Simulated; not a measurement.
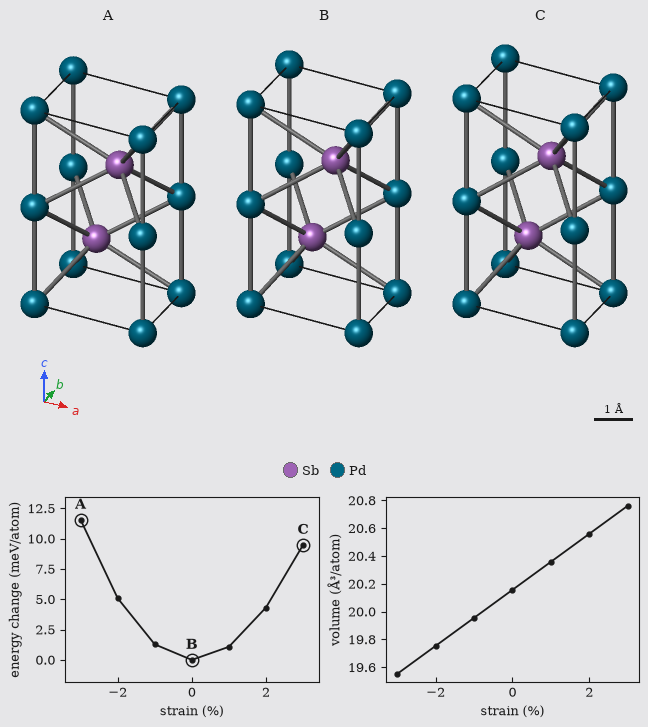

Members of a series of calculations on a crystal of SbPd (set up in P6_3/mmc), marked on the first curve. The picture is a ball-and-stick view of the cell of the calculation, seen slightly off an axis.

The calculation used DFT PBEsol, scalar-relativistic, plane waves, PAW. Set-up: plane-wave cutoff 420 eV; k-point mesh 12 × 12 × 10; occupations gaussian; smearing width 0.1 eV; no spin polarisation.

### Describe the series.

Strain along c alone, the other axes held, atoms relaxed. A (strain −3.0 %): energy change 11.6 meV/atom, volume 19.55 Å³ per atom. B (strain 0.0 %): energy change 0.0 meV/atom, volume 20.16 Å³ per atom. C (strain 3.0 %): energy change 9.5 meV/atom, volume 20.76 Å³ per atom. The rest compares A with C. Cell: a = b unchanged at 4.088 Å, c 5.404 → 5.738 Å (+6.2 %). Volume +6.2 %. Some distances before and after: Pd–Pd 2.702 → 2.869 Å, Pd–Sb 2.719 → 2.762 Å.

Time and hardware: 7 of the runs behind this (PBEsol single point; inputs of 4 atoms) took 17 to 25 s of wall time each (median 18 s), on one thread of Arm Neoverse V1. The hosts were shared, so the times are rough. The program was a development build.
